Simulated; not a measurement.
This input was run:

```
crystal:
  lattice:
    - [2.4588631543, 0.0, 0.0]
    - [0.0, 6.7297643143, 0.0]
    - [0.0, 0.0, 25.7104541832]
  atoms:
    - { symbol: C, position: [0.5, 0.6445927086, 0.2917101326] }
    - { symbol: C, position: [0.0, 0.5557666168, 0.306597353] }
    - { symbol: C, position: [0.0, 0.3780458171, 0.3363426342] }
    - { symbol: C, position: [0.5, 0.2892197253, 0.3512298546] }
    - { symbol: C, position: [0.5, 0.1114989255, 0.3809751358] }
    - { symbol: C, position: [0.0, 0.0226728338, 0.3958623562] }
    - { symbol: C, position: [0.0, 0.844952034, 0.4256076374] }
    - { symbol: C, position: [0.5, 0.7561259422, 0.4404948578] }
    - { symbol: C, position: [0.5, 0.5784051425, 0.470240139] }
    - { symbol: C, position: [0.0, 0.4895790507, 0.4851273594] }
    - { symbol: C, position: [0.0, 0.311858251, 0.5148726406] }
    - { symbol: C, position: [0.5, 0.2230321592, 0.529759861] }
    - { symbol: C, position: [0.5, 0.0453113594, 0.5595051422] }
    - { symbol: C, position: [0.0, 0.9564852677, 0.5743923626] }
    - { symbol: C, position: [0.0, 0.7787644679, 0.6041376438] }
    - { symbol: C, position: [0.5, 0.6899383761, 0.6190248642] }
    - { symbol: C, position: [0.5, 0.5122175764, 0.6487701454] }
    - { symbol: C, position: [0.0, 0.4233914846, 0.6636573658] }
    - { symbol: C, position: [0.0, 0.2456706848, 0.693402647] }
    - { symbol: C, position: [0.5, 0.1568445931, 0.7082898674] }
basis:
  ecutwfc: 420
kpoints:
  mp_grid: { grid: [11, 4, 1] }
hamiltonian:
  xc: pbesol
scf:
  occupations: { method: gaussian, width: 0.05 }
output:
  forces: true
  stress: true
  eigenvalues: true
  write_density: true
  write_potential: true
  elf: true
  volumetric_format: npy
efield:
  axis: 3
  dipole_correction: true
  ramp_width: 0.04
```

Run as:
```bash
dft run input.yaml --threads 2 --pin off --max-ram 5120MiB --backend cpu --events-out ev --progress --plain --runs-dir out
```

What does the potential across the slab give for the work function?

The work function is 5.76 eV, the same on both faces. The two vacuum levels agree, so the slab has no net dipole along its normal. The outermost atoms are 10.7 Å apart, which leaves 15.0 Å of vacuum in a cell 25.7 Å high.

The atoms aren't at rest in this cell (largest force 2.6 eV/Å), so the relaxed material can differ.

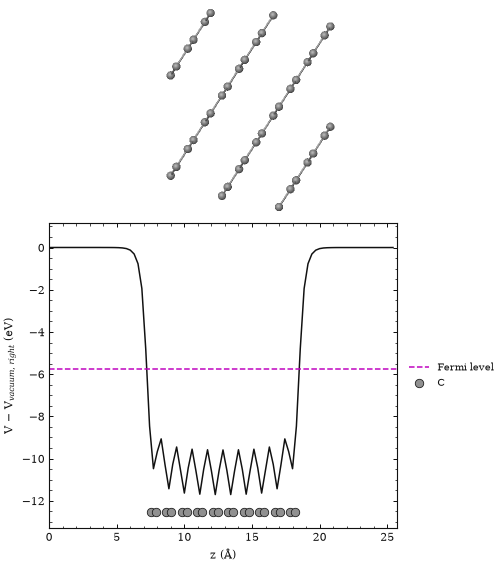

Plane-averaged electrostatic potential energy of an electron across the slab; circles at the bottom mark the heights of the atoms. The structure is drawn too.

The PBEsol single point behind this (20 atoms in its input) took 23 s on 2 threads of Intel Xeon 6975P-C (Granite Rapids), with a peak memory of 0.82 GiB. The host was shared with other jobs. The program was a development build.
